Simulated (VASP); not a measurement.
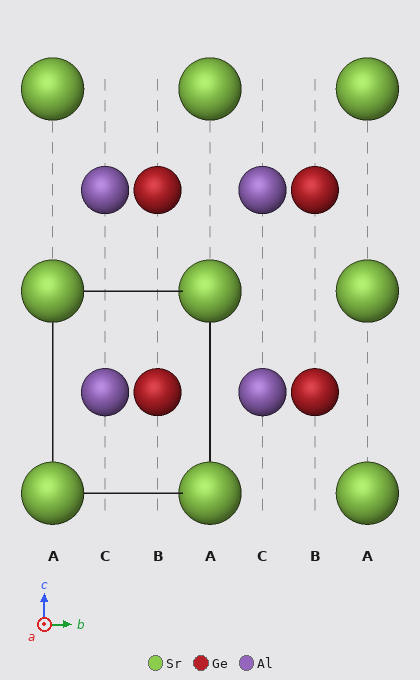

Projection along an edge of the hexagonal mesh, stacking direction c upwards. The dashed lines mark the three columns A (0, 0), B (1/3, 2/3) and C (2/3, 1/3). The sequence starts with the first layer at or above the cell's origin.

SrAlGe: a cell listed in the Materials Project, as set up for an electronic-structure calculation.

Question: List the layers of one repeat.

Answer: Sr(A) – Ge(B)+Al(C) (two layers in 4.78 Å).

Run time: the PBE single point behind this (3 atoms in its input) took 25 s on one MPI rank of AMD EPYC 9R45 (Zen 5). Launch command: `mpirun -np 1 vasp_std > vasp.out`. The host was shared, so the time is rough.
